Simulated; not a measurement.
## Electronic structure of K₃CoN₆O₁₂ in real space

Input

```
crystal:
  lattice:
    - [0.0, 5.23, 5.23]
    - [5.23, 0.0, 5.23]
    - [5.23, 5.23, 0.0]
  atoms:
    - { symbol: K, position: [0.25, 0.25, 0.25] }
    - { symbol: K, position: [0.75, 0.75, 0.75] }
    - { symbol: K, position: [0.5, 0.5, 0.5] }
    - { symbol: Co, position: [0.0, 0.0, 0.0], spin: 4.0 }
    - { symbol: "N", position: [0.805, 0.195, 0.195] }
    - { symbol: "N", position: [0.195, 0.805, 0.805] }
    - { symbol: "N", position: [0.195, 0.805, 0.195] }
    - { symbol: "N", position: [0.805, 0.195, 0.805] }
    - { symbol: "N", position: [0.195, 0.195, 0.805] }
    - { symbol: "N", position: [0.805, 0.805, 0.195] }
    - { symbol: O, position: [0.335, 0.865, 0.135] }
    - { symbol: O, position: [0.865, 0.335, 0.665] }
    - { symbol: O, position: [0.665, 0.135, 0.865] }
    - { symbol: O, position: [0.135, 0.665, 0.335] }
    - { symbol: O, position: [0.135, 0.335, 0.865] }
    - { symbol: O, position: [0.665, 0.865, 0.335] }
    - { symbol: O, position: [0.865, 0.665, 0.135] }
    - { symbol: O, position: [0.335, 0.135, 0.665] }
    - { symbol: O, position: [0.865, 0.135, 0.335] }
    - { symbol: O, position: [0.335, 0.665, 0.865] }
    - { symbol: O, position: [0.135, 0.865, 0.665] }
    - { symbol: O, position: [0.665, 0.335, 0.135] }
magnetization:
  spin_polarized: true
kpoints:
  mp_grid: { grid: [4, 4, 4] }
scf:
  occupations: { method: fermi_dirac, width: 0.02 }
hamiltonian:
  xc: pbe
  pseudopotentials: { kind: paw }
output:
  forces: true
  stress: true
  populations: true
  efg:
    quadrupole_moments_barn: { K: 0.0603, Co: 0.42, "N": 0.02044, O: -0.02558 }
    contact_densities: true
  write_density: true
  write_potential: true
  elf: true
  volumetric_format: npy
relax:
  f_tol: 0.02
  max_steps: 60
```

Command:

```sh
dft run input.yaml --threads 1 --pin off --max-ram 3072MiB --backend cpu --events-out ev --progress --plain --runs-dir out
```

The fields are those of the relaxed geometry.

Space group Fm-3; the program warned that a starting moment wasn't kept; spin-polarised, but the moments vanished.

The calculation used an electronic-structure code, DFT, PBE, plane-wave PAW, default files, scalar-relativistic.

The density is the valence pseudo-density of a PAW calculation; it isn't the true density close to the nuclei.

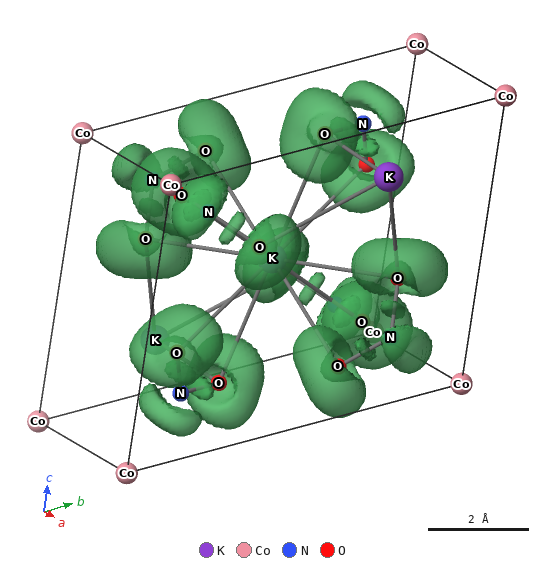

Figure 1. Isosurface of the ELF at 0.75 (green), seen slightly off an axis. Only the valence region is drawn (cores and ρ < 0.01 e/Å³ removed). Sticks mark near contacts.

Identify the bonds, lone pairs and shells in this picture.

The ELF exceeds this value in twelve regions between bonded N–O atoms (shared pairs), six lobes of the valence shell of N pointing towards Co and twelve regions wrapped around O (the valence shell of each), counted in one cell of 22 atoms. Any copies at cell faces, edges or corners count once.


N–O (1.24 Å): the ELF peaks at about 0.80 between the atoms (inside overlapping PAW spheres, so only a guide); localised, covalent bonding. Co–N (1.95 Å): the ELF peaks at about 0.95 in the valence shell of N, 0.7 Å from its nucleus, and is about 0.30 at the midpoint.

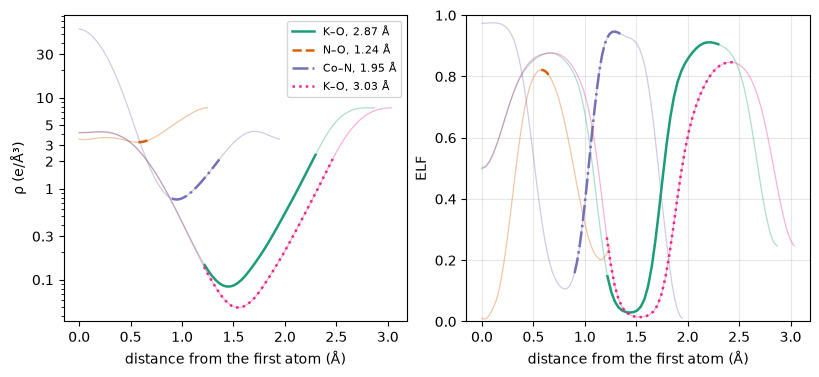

Figure 2. Valence charge density (pseudo) and electron localisation function along straight lines between neighbouring atoms. Thin, pale parts lie inside the atomic spheres.

Compare the contacts.

K–O (2.87 Å): ρ at the midpoint is about 0.08 e/Å³; the ELF is about 0 at the midpoint: an ionic contact with no shared pair.
N–O (1.24 Å): ρ at the midpoint is about 3.3 e/Å³; the ELF peaks at about 0.80 between the atoms (inside overlapping PAW spheres, so only a guide): a covalent bond.
Co–N (1.95 Å): ρ at the midpoint is about 0.77 e/Å³; the ELF peaks at about 0.95 in the valence shell of N, 0.7 Å from its nucleus, and is about 0.30 at the midpoint.
K–O (3.03 Å): ρ is about 0.05 e/Å³ halfway; the ELF is about 0 at the midpoint (a closed-shell, largely ionic contact).

Metal or insulator at this level of theory?

It is gapped, with a Kohn–Sham gap of 2.7 eV on the k-point mesh (the band edges may lie off the mesh, which would make the gap smaller).

The run behind this (22 atoms in its input) took 4.8 min on one thread of Intel Xeon Platinum 8488C (Sapphire Rapids). The host was shared, so the time is rough. The program was a development build.
